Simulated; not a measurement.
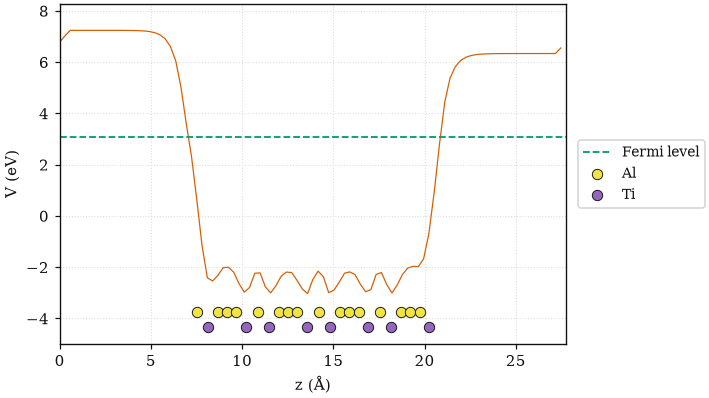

Write a caption with the findings.

Plane-averaged electrostatic potential energy of an electron across the slab; circles at the bottom mark the heights of the atoms. System: a (021) slab cut from TiAl$_{2}$ (Cmmm), unrelaxed, ended by Ti above and Al below, 24 atoms in the cell. Computed with an electronic-structure code: DFT PBE, scalar-relativistic, plane waves, PAW, no spin polarisation, 9×5×1 k mesh.

The work function is 3.27 eV at the right face and 4.17 eV at the left. The vacuum level is 0.90 eV higher at the left than at the right, so the slab carries a dipole along its normal; the ramp in the vacuum, at or near the edge of the plot, is the dipole correction that keeps each side flat. The outermost atoms are 12.8 Å apart, which leaves 15.0 Å of vacuum in a cell 27.8 Å high.

The atoms aren't at rest in this cell (largest force 1.1 eV/Å), so the relaxed material can differ.

Timing: the PBE single point behind this (24 atoms in its input) took 51 s of wall time on 2 threads of AMD EPYC 9R45 (Zen 5), with a peak memory of 2.1 GiB. The host was shared with other jobs. The program was a development build.
